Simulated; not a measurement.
# TlSbTe2 (R-3m): exact exchange against the cheap answer (a further series), part 2 of 3

How far do hybrid functionals move TlSbTe2 (R-3m) from its cheap description, and at what price?

DFT at several levels, plane waves, PAW. The steps go on from the part before.

### Step 3. HSE06 form (fraction 0.2)

Contents of input.yaml:

```yaml
crystal:
  lattice:
    - [2.2199593619, 1.2816941352, 7.7155536172]
    - [-2.2199593619, 1.2816941352, 7.7155536172]
    - [0.0, -2.5633882704, 7.7155536172]
  atoms:
    - { symbol: Tl, position: [0.0, 0.0, 0.0] }
    - { symbol: Sb, position: [0.5, 0.5, 0.5] }
    - { symbol: Te, position: [0.2407808952, 0.2407808952, 0.2407808952] }
    - { symbol: Te, position: [0.7592191048, 0.7592191048, 0.7592191048] }
basis:
  ecutwfc: 420
  ecutrho_ratio: 4
kpoints:
  mp_grid: { grid: [6, 6, 6] }
hamiltonian:
  xc: { preset: hse06, exx: { coeff: 0.2, omega: 0.20787 } }
scf:
  occupations: { method: gaussian, width: 0.05 }
  n_extra_bands: 13
output:
  forces: true
  stress: true
  eigenvalues: true
  populations: true
  dos: { projected: true, de: 0.02 }
```

Launch:

```sh
$ dft run input.yaml --threads 4 --pin off --max-ram 8192MiB --backend cpu --events-out ev --progress --plain --runs-dir out
```

The program printed:

```text
Warning: output.stress: scf.convergence.dr2_threshold = 1e-7 eV (the SCF's general default) is looser than the 4e-10 eV advised for a printed stress (1e-10 eV for each atom of the cell: 4). What an SCF threshold leaves in a stress goes as its square root, and in the free energy as the threshold itself, and one threshold admits the most on a small cell: of the crystals measured, under no hybrid functional and no lock of the moments, on runs that ended without the residual-converged pass, on stresses that held no estimate of that error, the worst erred by over 100 MPa in a component at 1e-7 eV an atom and by under 5 at 1e-10. Set scf.convergence.dr2_threshold to 4e-10 eV or tighter. The threshold is an SCF's pass mark: one that does not reach it within its budget of iterations ends unconverged, or closes short of it on a stop that the run arms, and scf.convergence.dr2_threshold's page says what that costs each kind of run
Warning: output.stress: scf.exx.energy_threshold = 1e-6 eV is looser than the 4e-8 eV advised for a stress under a hybrid functional (1e-8 eV for each atom of the cell: 4). Every SCF of the exchange loop can meet its threshold on dr2 while the loop round them stops early: no threshold on dr2 bounds what that leaves in the stress. Set scf.exx.energy_threshold to 4e-8 eV or tighter. The threshold is the loop's pass mark: a loop that does not reach it within its budget of cycles ends unconverged, and scf.exx.energy_threshold's page has the law
Warning: RAYON_NUM_THREADS=4 ignored (pool sized by the plan → 4); use --threads N
basis.fft_grid_basis auto: the FFT boxes are laid along the combinations [[1, 0, -1], [0, 1, -1], [0, 0, 1]] of the cell's own vectors, 4.440, 4.440 and 8.130 Å long. The dense box has 30×30×60 points. Along the cell's own vectors, as sized, it would have 60×60×60, 4.00 times as many. Of the 12 symmetry operations that the crystal satisfies within crystal.symmetry.tolerance (time reversal apart; of a slab, those that keep its plane) the dense box along the cell's own vectors carries 12, and the one as laid loses 8 of those. basis.fft_grid_basis: typed keeps the cell's own vectors: state it where this run's energies or levels are differenced outside the engine with another run's, or held beside a run that keeps those vectors.
scf.n_extra_bands = 13 over 30 filled bands (N_el = 60.0): the run solves 43 bands
Engine: dft, aarch64-unknown-linux-gnu
Pseudopotentials: kind: paw
Pseudopotential: Tl, paw, valence charge 13, recommended cutoff 420 eV (normal), Tl.paw
Pseudopotential: Sb, paw, valence charge 15, recommended cutoff 420 eV (normal), Sb.paw
Pseudopotential: Te, paw, valence charge 16, recommended cutoff 420 eV (normal), Te.paw
Functional definition: unnamed
  parameter a_1 = 0.2
  parameter omega_1 = 0.20787/angstrom
  exchange = pbe_x + (-a_1)*pbe_x_sr(omega_1) + a_1*exact_x_sr(omega_1)
  correlation = pbe_c
Crystal: 4 atoms, lattice volume = 131.719 Å³
Basis set: ecut = 420 eV, 2611 PW (Γ), FFT grids on a1−a3, a2−a3, a3, exchange–correlation on 60×60×120 points (8 copies of the dense FFT grid, shifted against one another)
Bands: 43, of which v1, the nominal top of the filled ones, is band 30 counted from 1 (29 counted from 0)
Symmetry: 12 space group operations
Space group: R-3m (ITA 166), of the structure as read, at distance tolerance 5.1e-5 Å
k-points: 32 of 216
Non-local potential: Tl, projectors of the file, l = 0: 2, l = 1: 2, l = 2: 2, l = 3: 1
Non-local potential: Sb, projectors of the file, l = 0: 2, l = 1: 2, l = 2: 2, l = 3: 2
Non-local potential: Te, projectors of the file, l = 0: 2, l = 1: 2, l = 2: 2, l = 3: 2
PAW form: soft (Blöchl's): semilocal exchange-correlation on the pseudo side does not see the compensation charge
PAW frozen core: Tl, regenerated for the run's functional, and the local potential with it (the file was generated under x = pbe(κ = 0.804, μ = 0.2195149727645171), c = pbe(β = 0.06672455060314922))
PAW frozen core: Sb, regenerated for the run's functional, and the local potential with it (the file was generated under x = pbe(κ = 0.804, μ = 0.2195149727645171), c = pbe(β = 0.06672455060314922))
PAW frozen core: Te, regenerated for the run's functional, and the local potential with it (the file was generated under x = pbe(κ = 0.804, μ = 0.2195149727645171), c = pbe(β = 0.06672455060314922))
PAW one-centre angular grid: Tl, 590 points (default); XC on 64 Gauss nodes
PAW one-centre angular grid: Sb, 590 points (default); XC on 64 Gauss nodes
PAW one-centre angular grid: Te, 590 points (default); XC on 64 Gauss nodes
Initial density: superposition of atomic densities (neutral atoms: chi_scale 0, normalization atom), corrected by the library's trained network
Initial wavefunctions: pseudopotential atomic-orbital guess
Functional: x = pbe(κ = 0.804, μ = 0.2195149727645171), c = pbe(β = 0.06672455060314922), warm-up for x = pbe(κ = 0.804, μ = 0.2195149727645171) + 0.2 (exact − pbe) at short range (hse, ω = 0.20787 Å⁻¹), c = pbe(β = 0.06672455060314922)
SCF iter   1: F=—  HF=-31889.441010 eV  |F-HF|=—  |Δ(HF+E_count)|=         —  Δρ=8.91e-4  dr2=2.80e-3  ethr=1.77e-3  ⟨swp⟩=15.7  Hψ=6857  notcnv=2
preconditioner: auto → Kerker (q_TF=auto, 2.393 Å⁻¹)  [metal: Δε(μ)=0.011 eV  Ē_g=12.689 eV  σ=0.050 eV  W_gap=0.12  n_scr=28 (ndim 8)  ℏωp=17.7 eV  f_vac=0.021  D(μ)=0.21/eV (n_scr^D=0)]
SCF iter   2: F=—  HF=-31889.441779 eV  |F-HF|=—  |Δ(HF+E_count)|=   7.69e-4  Δρ=5.10e-4  dr2=9.71e-4  ethr=4.66e-6  ⟨swp⟩=4.2  Hψ=3563  notcnv=0  defer=17
iter 3 solved again at ethr=1.24e-7 eV; its pass at ethr=1.62e-6 eV (dr2=7.47e-5 eV) is discarded
SCF iter   3: F=—  HF=-31889.441877 eV  |F-HF|=—  |Δ(HF+E_count)|=   9.75e-5  Δρ=1.15e-4  dr2=7.38e-5  ethr=1.24e-7  ⟨swp⟩=2.3  Hψ=4946  notcnv=0  defer=4
SCF iter   4: F=—  HF=-31889.441888 eV  |F-HF|=—  |Δ(HF+E_count)|=   1.09e-5  Δρ=5.32e-5  dr2=2.15e-5  ethr=1.23e-7  ⟨swp⟩=3.1  Hψ=2413  notcnv=0  defer=2
SCF iter   5: F=—  HF=-31889.441889 eV  |F-HF|=—  |Δ(HF+E_count)|=   9.72e-7  Δρ=2.19e-5  dr2=1.39e-6  ethr=3.58e-8  ⟨swp⟩=3.1  Hψ=2545  notcnv=0  defer=2
SCF iter   6: F=—  HF=-31889.441889 eV  |F-HF|=—  |Δ(HF+E_count)|=   5.21e-7  Δρ=6.27e-6  dr2=6.94e-8  ethr=2.31e-9  ⟨swp⟩=3.3  Hψ=2675  notcnv=0  defer=2
SCF iter   7: F=—  HF=-31889.441889 eV  |F-HF|=—  |Δ(HF+E_count)|=   2.61e-8  Δρ=2.49e-6  dr2=1.08e-8  ethr=1.16e-10  ⟨swp⟩=3.4  Hψ=3271  notcnv=0  defer=1
SCF iter   8: F=—  HF=-31889.441889 eV  |F-HF|=—  |Δ(HF+E_count)|=   3.06e-9  Δρ=7.34e-7  dr2=1.14e-9  ethr=1.79e-11  ⟨swp⟩=3.0  Hψ=2794  notcnv=0
SCF iter   9: F=-31889.441889 eV  HF=-31889.441889 eV  |F-HF|=3.64e-11  |Δ(HF+E_count)|=  7.64e-10  Δρ=4.37e-7  dr2=3.06e-10  ethr=1.89e-12  ⟨swp⟩=3.0  Hψ=3012  notcnv=0
SCF 1 converged in 9 iterations: F = -31889.441889 eV  dr2 = 3.06e-10
Initial density: handed on by an earlier stage of this run
Initial wavefunctions: those handed on with the density
Functional: x = pbe(κ = 0.804, μ = 0.2195149727645171) + 0.2 (exact − pbe) at short range (hse, ω = 0.20787 Å⁻¹), c = pbe(β = 0.06672455060314922)
Exchange kernel: α = 0.2000, screened, ω = 0.2079 Å⁻¹, Wigner–Seitz truncation, v(0) = 1046.9028 eV·Å³, q-mesh 6×6×6, nearest image of the exchange supercell L = 26.64 Å, pair-density grid 27×27×54, without the augmentation charges, whose exchange is taken in its separable form by FFT convolution over the k-point mesh (the finest that the files' search goes to), smooth part of the exact exchange by density-matrix convolution
Frozen-core exchange: fock
[... 2 lines left out ...]
preconditioner: auto → none  [insulator: Δε(μ)=0.207 eV  Ē_g=13.924 eV  σ=0.050 eV  W_gap=1.00  n_scr=28 (ndim 8)  ℏωp=17.7 eV  f_vac=0.022  D(μ)=0.00/eV (n_scr^D=0)]
[... 2 lines left out ...]
SCF iter   4: F=—  HF=-31902.639775 eV  |F-HF|=—  |Δ(HF+E_count)|=   4.89e-3  Δρ=8.45e-4  dr2=1.40e-3  ethr=4.69e-6  ⟨swp⟩=3.1  Hψ=2671  notcnv=0
SCF iter   5: F=—  HF=-31902.639490 eV  |F-HF|=—  |Δ(HF+E_count)|=   2.86e-4  Δρ=3.42e-4  dr2=2.34e-4  ethr=2.25e-6  ⟨swp⟩=2.0  Hψ=2340  notcnv=0
SCF iter   6: F=—  HF=-31902.639453 eV  |F-HF|=—  |Δ(HF+E_count)|=   3.64e-5  Δρ=8.15e-5  dr2=1.64e-5  ethr=2.98e-7  ⟨swp⟩=3.0  Hψ=2588  notcnv=0
SCF iter   7: F=—  HF=-31902.639534 eV  |F-HF|=—  |Δ(HF+E_count)|=   8.05e-5  Δρ=5.42e-5  dr2=1.95e-5  ethr=9.12e-9  ⟨swp⟩=4.5  Hψ=4304  notcnv=0  defer=2
SCF iter   8: F=-31902.639530 eV  HF=-31902.639530 eV  |F-HF|=4.30e-8  |Δ(HF+E_count)|=   3.85e-6  Δρ=1.10e-5  dr2=5.41e-7  ethr=9.12e-9  ⟨swp⟩=3.3  Hψ=2555  notcnv=0
SCF 2 stopped early in 8 iterations: F = -31902.639530 eV  dr2 = 5.41e-7
  Residual-converged pass: ⟨swp⟩=4.0  Hψ=3590  notcnv=0  max |occ|·‖R‖ = 6.1e-6 eV (tolerance 6.7e-6 eV)  dr2=5.36e-7  dr2_onsite=2.10e-8  max |Δocc| = 5.5e-11
hybrid outer 1: dexx = +5.433e-3 eV, tail = 5.29e-5 eV
Exchange kernel: α = 0.2000, screened, ω = 0.2079 Å⁻¹, Wigner–Seitz truncation, v(0) = 1046.9028 eV·Å³, q-mesh 6×6×6, nearest image of the exchange supercell L = 26.64 Å, pair-density grid 27×27×54, without the augmentation charges, whose exchange is taken in its separable form by FFT convolution over the k-point mesh (the finest that the files' search goes to), smooth part of the exact exchange by density-matrix convolution
Frozen-core exchange: fock
SCF iter   1: F=—  HF=-31902.639368 eV  |F-HF|=—  |Δ(HF+E_count)|=         —  Δρ=2.41e-5  dr2=1.30e-6  ethr=4.41e-7  ⟨swp⟩=5.9  Hψ=2963  notcnv=0
preconditioner: auto → none  [insulator: Δε(μ)=0.202 eV  Ē_g=13.889 eV  σ=0.050 eV  W_gap=1.00  n_scr=28 (ndim 8)  ℏωp=17.7 eV  f_vac=0.023  D(μ)=0.00/eV (n_scr^D=0)]
SCF iter   2: F=—  HF=-31902.639368 eV  |F-HF|=—  |Δ(HF+E_count)|=   2.89e-8  Δρ=9.53e-6  dr2=9.10e-8  ethr=1.53e-9  ⟨swp⟩=4.0  Hψ=3455  notcnv=0
SCF iter   3: F=—  HF=-31902.639368 eV  |F-HF|=—  |Δ(HF+E_count)|=   1.91e-7  Δρ=4.71e-6  dr2=2.12e-8  ethr=1.12e-10  ⟨swp⟩=5.0  Hψ=3284  notcnv=0  defer=27
SCF iter   4: F=—  HF=-31902.639368 eV  |F-HF|=—  |Δ(HF+E_count)|=   3.22e-9  Δρ=1.86e-6  dr2=1.40e-9  ethr=3.30e-11  ⟨swp⟩=2.8  Hψ=2658  notcnv=0  defer=14
SCF iter   5: F=-31902.639368 eV  HF=-31902.639368 eV  |F-HF|=2.22e-10  |Δ(HF+E_count)|=   1.49e-9  Δρ=4.06e-7  dr2=2.67e-10  ethr=2.20e-12  ⟨swp⟩=4.4  Hψ=3382  notcnv=0  defer=35
SCF 3 converged in 5 iterations: F = -31902.639368 eV  dr2 = 2.67e-10
  Residual-converged pass: ⟨swp⟩=3.5  Hψ=3034  notcnv=0  max |occ|·‖R‖ = 2.7e-7 eV (tolerance 2.7e-7 eV)  dr2=2.69e-10  dr2_onsite=2.26e-11  max |Δocc| = 1.0e-14
hybrid outer 2: dexx = +2.019e-7 eV, tail = 2.87e-9 eV, Δε = 2.00e-3 eV (about 3.34e-5 eV left of the loop's levels), ΔF = 7.62e-6 eV/Å (tail 6.51e-5)
hybrid SCF converged: 2 outer / 13 inner (+9 warm-up), last move |dexx| = 2.02e-7 eV, tail = 2.87e-9 eV
Stability not checked: this state was not tested for a lower state beside it, because the functional holds exact exchange (a hybrid, or Hartree-Fock), whose exchange loop this test does not read (fock_operator; see scf.lower_state_search)
Free energy (F): -31902.639368 eV
Frozen-core exchange: fock
Harris-Foulkes:  -31902.639368 eV  (|F-HF|=2.22e-10)
Internal energy: -31902.639364 eV  (E = F + TS)
E sigma→0 (E₀):  -31902.639366 eV
Entropy (-TS):   -0.000004 eV (-0.001 meV/atom)
Fermi energy:    8.888498 eV
--- Per-component energies (eV) ---
  E_band       = -809.307387
  E_kinetic    = 899.727320
  E_local      = -5252.297675  (includes V_loc(G=0)·N_el)
  E_nonlocal   = 54.796406
  E_hartree    = 2777.278940
  E_xc         = -520.038261
  E_vxc        = -376.481539  (∫ρ·V_xc dr)
  E_exx        = -126.752607  (= α·E_x^exact, valence–valence)
  E_paw        = -24047.483386  (= ΣΔE_a)
  E_vpaw       = -1436.104288  (= ΣTr[D̂ρ^β])
  E_aug_tail   = -0.000358  (compensation charges beyond the density's cutoff)
  E_ewald      = -5688.004886
  E_core_change = 0.135144  (= ΣΔE_core)
  E_smearing   = -0.000004  (= −TS)
  E_closure    = 0.000000  (closes the sum)
  Σ components = -31902.639368   (vs F -31902.639368, Δ=3.64e-12)
--- Forces (eV/Å), atoms counted from 1 ---
  atom   1  Tl     0.00000000     0.00000000     0.00000000
  atom   2  Sb    -0.00000000     0.00000000    -0.00000000
  atom   3  Te     0.00000000     0.00000000    -0.14036915
  atom   4  Te     0.00000000    -0.00000000     0.14036915
  max |Σ_I F_I| component: 2.78e-17 eV/Å
--- Stress (GPa, compression-positive) ---
        0.816917       0.000000       0.000000
        0.000000       0.816917      -0.000000
        0.000000      -0.000000       1.011770
  P = ⅓ Tr σ = 0.8819 GPa (8.819 kbar)
--- Band table (eV; the first three rows and the last of 32) ---
  k-point 0: bands = ["-30.0863", "-30.0863", "-30.0862", "-30.0862", "-30.0797", "-30.0797", "-30.0786", "-30.0786", "-30.0758", "-30.0755", "-22.9900", "-22.9900", "-22.9820", "-22.9820", "-22.9806", "-5.1917", "-3.8244", "-3.8244", "-3.7756", "-3.7672", "-3.7672", "-3.4196", "-0.4680", "3.4233", "6.2819", "6.2819", "6.3686", "7.1849", "7.1849", "8.7876", "8.9894", "9.6977", "9.6977", "13.4534", "13.7488", "13.7488", "14.3728", "14.5256", "14.5256", "16.1683", "16.8286", "16.8286", "17.1788"]
  k-point 1: bands = ["-30.0863", "-30.0862", "-30.0861", "-30.0860", "-30.0797", "-30.0796", "-30.0788", "-30.0786", "-30.0756", "-30.0754", "-22.9906", "-22.9894", "-22.9823", "-22.9820", "-22.9802", "-4.9450", "-3.9315", "-3.8142", "-3.7848", "-3.7649", "-3.7643", "-3.1827", "-0.4190", "2.6996", "5.2007", "5.7792", "6.2217", "7.0923", "7.3229", "7.8301", "10.1835", "10.2667", "10.6299", "12.7275", "13.1271", "13.3434", "13.7640", "15.1202", "15.3854", "16.2628", "17.0388", "17.3510", "17.7888"]
  k-point 2: bands = ["-30.0864", "-30.0860", "-30.0858", "-30.0856", "-30.0796", "-30.0794", "-30.0790", "-30.0785", "-30.0753", "-30.0751", "-22.9919", "-22.9884", "-22.9829", "-22.9817", "-22.9793", "-4.3485", "-3.9355", "-3.8050", "-3.7966", "-3.7486", "-3.7335", "-2.8848", "-0.7956", "2.2519", "3.6342", "5.1423", "5.9553", "6.6775", "6.7559", "7.1785", "10.5571", "11.1239", "11.1663", "12.7719", "13.0336", "13.2422", "14.4755", "14.8915", "16.1717", "16.7795", "17.7271", "18.1186", "19.3940"]
  k-point 31: bands = ["-30.0863", "-30.0863", "-30.0862", "-30.0862", "-30.0797", "-30.0797", "-30.0787", "-30.0787", "-30.0757", "-30.0756", "-22.9900", "-22.9900", "-22.9820", "-22.9820", "-22.9806", "-5.0676", "-3.8557", "-3.8244", "-3.8244", "-3.7672", "-3.7672", "-3.6970", "0.4129", "2.2702", "6.3152", "6.3152", "7.0651", "7.0651", "7.2058", "7.9212", "10.0649", "10.0649", "10.1224", "12.2644", "12.8035", "12.8035", "14.7102", "14.9577", "15.0463", "15.0463", "16.6880", "16.6880", "19.0213"]
--- Löwdin populations: 4 sites ---
  site symbol       q [e]
     0     Tl     13.0883
     1     Sb     14.6033
     2     Te     16.0882
     3     Te     16.0882
  spilling = 0.002201 (of n_electrons = 60.000000)
```

Run time: 2.1 min. Hardware: 4 threads of Arm Neoverse V2, shared host; peak memory 7 GiB.

This gives: volume 32.930 Å³/atom, pressure 0.88 GPa, mesh gap 0.20 eV.

States per cell in windows of 1 eV (zero at the valence-band top), total and by projection:

| from | to | total | Te 5p | Sb 5p | Tl 6p | Tl 6s |
| --- | --- | --- | --- | --- | --- | --- |
| -7 | -6 | 1.95 | 0.55 | 0.09 | 0.03 | 1.14 |
| -6 | -5 | 0.67 | 0.32 | 0.20 | 0.06 | 0.05 |
| -5 | -4 | 1.95 | 1.02 | 0.66 | 0.12 | 0.09 |
| -4 | -3 | 2.70 | 1.45 | 0.92 | 0.11 | 0.13 |
| -3 | -2 | 2.30 | 1.59 | 0.27 | 0.29 | 0.05 |
| -2 | -1 | 3.21 | 2.42 | 0.15 | 0.24 | 0.17 |
| -1 | 0 | 1.22 | 0.80 | 0.06 | 0.07 | 0.13 |
| 0 | 1 | 0.09 | 0.01 | 0.04 | 0.02 | 0.00 |
| 1 | 2 | 3.71 | 0.87 | 1.55 | 0.86 | 0.06 |
| 2 | 3 | 1.90 | 0.60 | 0.76 | 0.32 | 0.04 |
| 3 | 4 | 1.53 | 0.27 | 0.17 | 0.45 | 0.01 |

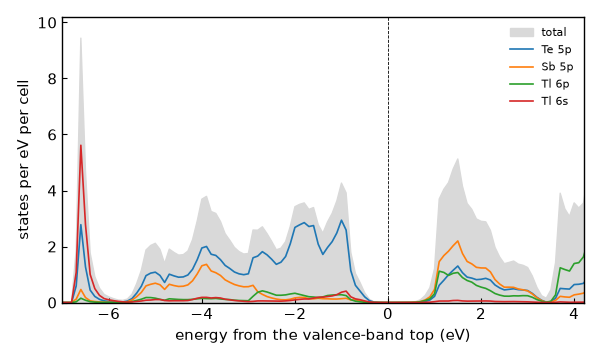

Total and projected density of states, in bins of 0.1 eV; the range shown is -7 to 4.20176 eV.

(Continued in part 3 of 3.)
